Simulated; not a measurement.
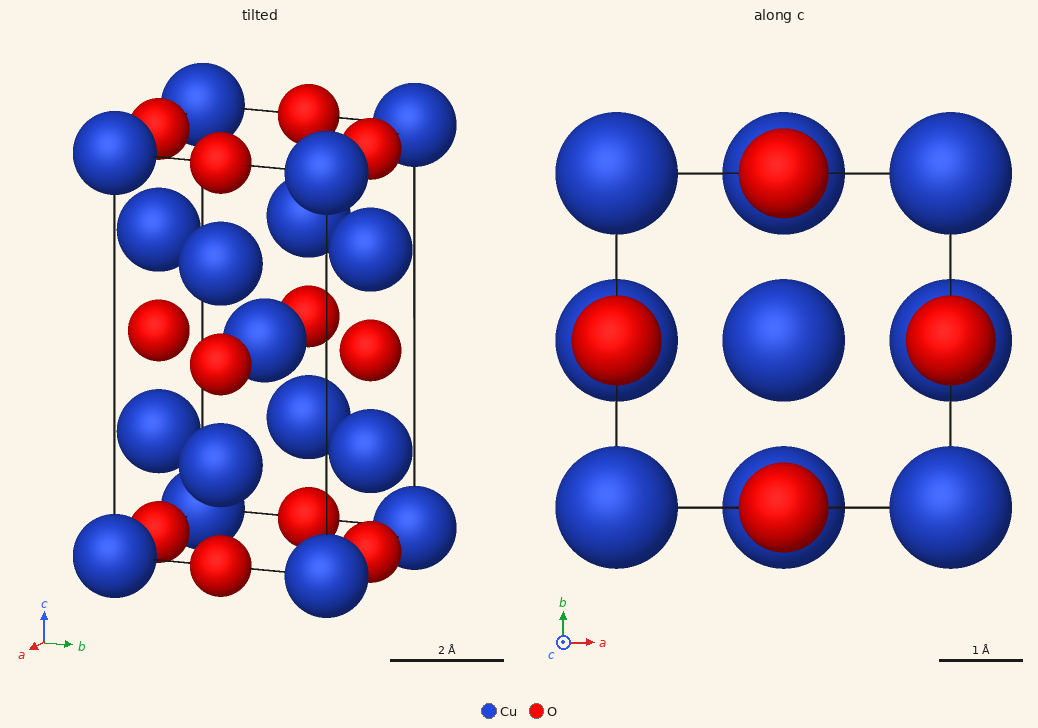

View slightly off an axis and along the c axis, drawn as a spheres-only model. One conventional unit cell is framed, with atoms on its boundary repeated. Cell: a = 4.07 Å, b = 4.07 Å, c = 7.34 Å, α = 90.00°, β = 90.00°, γ = 90.00°.

The structure was taken from a structure listed in the Materials Project. Earlier steps of the study may have refined or changed the cell and positions. It was the input of a calculation with the program.

**Explain the picture.**

It has the composition Cu₃O₂. It belongs to space group I4/mmm (No. 139) and has a body-centred tetragonal lattice. Cell content 6 Cu, 4 O; Z = 2. Around each O lie four Cu in a distorted square planar arrangement at about 1.8 to 2.0 Å. Cu takes two kinds of site: 4d with two O in a linear arrangement at about 1.8 Å; 2a with four O in a square planar arrangement at about 2.0 Å. Some metal-metal contacts may not be counted.

The calculation used DFT LDA, scalar-relativistic, plane waves, PAW, with a basis cut at 420 eV, k-points about 0.16 Å⁻¹ apart, Gaussian smearing of 0.1 eV, no spin polarisation.

**Does it come out as a metal, or with a gap?**

No gap: in this calculation bands cross the Fermi level.

**What charge does Bader's analysis assign to each element?**

Cu +0.60 to +0.78 e; O -0.99 e.

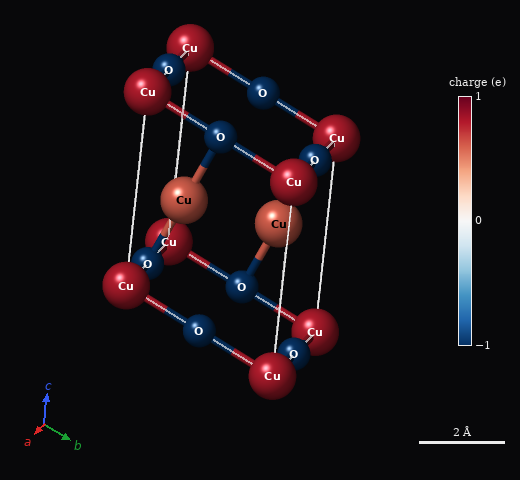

The atoms coloured by those charges. The run's cell of 5 atoms is drawn in a reduced setting, so axes and origin can differ from the first picture.

**Is this the optimised geometry for these settings?**

No. All forces vanish to within 0.01 eV/Å. The pressure is -12.4 GPa, so the cell would contract. The stress isn't hydrostatic: its largest component is 17.6 GPa in size.

Time and hardware: the LDA single point behind this (5 atoms in its input) took 2.3 min on one thread of Intel Xeon at 2.7 GHz, with a peak memory of 0.95 GiB. Command: `dft run input.yaml --threads 1 --pin off --max-ram 2560MiB --backend cpu --events-out ev --progress --plain --runs-dir out`. The host was shared with other jobs. The program was a development build.
